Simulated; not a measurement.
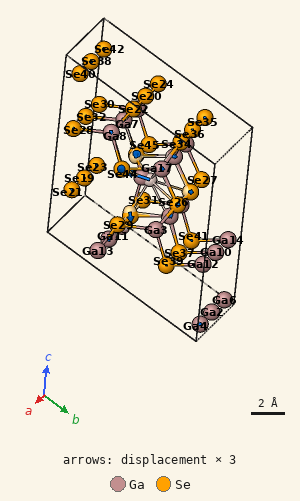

A relaxation of a defect cell of composition Ga₁₉Se₂₇. The starting structure is drawn faded, the final one solid; blue arrows show the displacements, magnified 3 times.

The picture is a ball-and-stick view of the cell of the calculation (origin shifted), seen slightly off an axis.

Case: Ga interstitial, charge +0, atoms relaxed at the host's cell.

The calculation used DFT PBEsol, scalar-relativistic, plane waves, PAW. Set-up: plane-wave cutoff 420 eV; k-point mesh 2 × 2 × 2; occupations gaussian; smearing width 0.01 eV; collinear spin; atoms relaxed in a fixed cell; force threshold 0.025 eV/Å; at most 45 steps.

What did the optimiser do to the structure, and how much energy did it gain?

The atom that moves furthest is a Ga atom (0.54 Å roughly along [0 −3 −1]). Largest moves by element: Ga 0.54 Å, Se 0.31 Å. The cell doesn't change. Among the contacts that change: Ga–Se 3.020 → 3.571 Å, Ga–Ga 2.586 → 3.008 Å, Ga–Se 3.083 → 3.402 Å, Ga–Ga 2.457 → 2.728 Å. Among the angles between lasting bonds that change: Se–Ga–Se 98.5° → 121.9°, Ga–Se–Ga 122.2° → 109.8°, Se–Ga–Se 94.2° → 105.1°. The energy falls by 1.198 eV per cell of the calculation in 4 accepted moves (5 points after the start). Largest force component: 1.3 eV/Å at the start, 0.015 eV/Å at the end. The line search rejected the trial step at point 4 of the run, counted from 0. The program noted that the starting moments weren't kept. The run took 21 min on 4 threads of Arm Neoverse V2 (shared host), peak memory 8.5 GiB.
